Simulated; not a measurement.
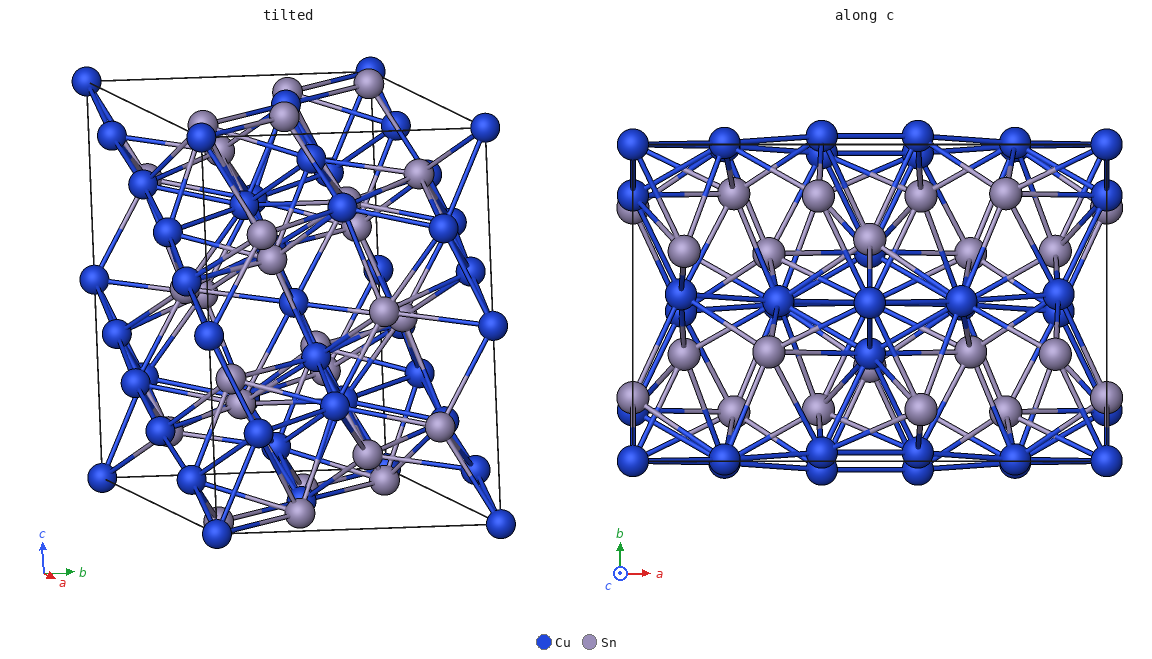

The image is a ball-and-stick drawing of a crystal, viewed slightly off an axis and along the c axis. Lines trace the edges of the conventional unit cell.

Edges and angles: a = 11.036 Å, b = 7.288 Å, c = 9.841 Å, α = 90.00°, β = 98.81°, γ = 90.00°.

The composition is Cu6Sn5.

> What are the crystal system and the lattice centring?

Base-centred monoclinic.

> What does the coordination shell of Sn look like?

Each Sn has seven Cu at about 2.6 to 2.9 Å.

> How do the bonded atoms link up through the crystal?

The bonds build a three-dimensional framework.

Origin of the cell: a structure as deposited in the Crystallography Open Database. The atoms were relaxed in a fixed cell with the program, DFT PBEsol, scalar-relativistic, plane waves, PAW.

Time and hardware: the PBEsol relaxation behind this (22 atoms in its input) took 8.5 min (wall time) on 4 threads of Intel Xeon Platinum 8259CL (Skylake/Cascade Lake), with a peak memory of 3.8 GiB. The host was shared, so the time is rough. The program was a development build.
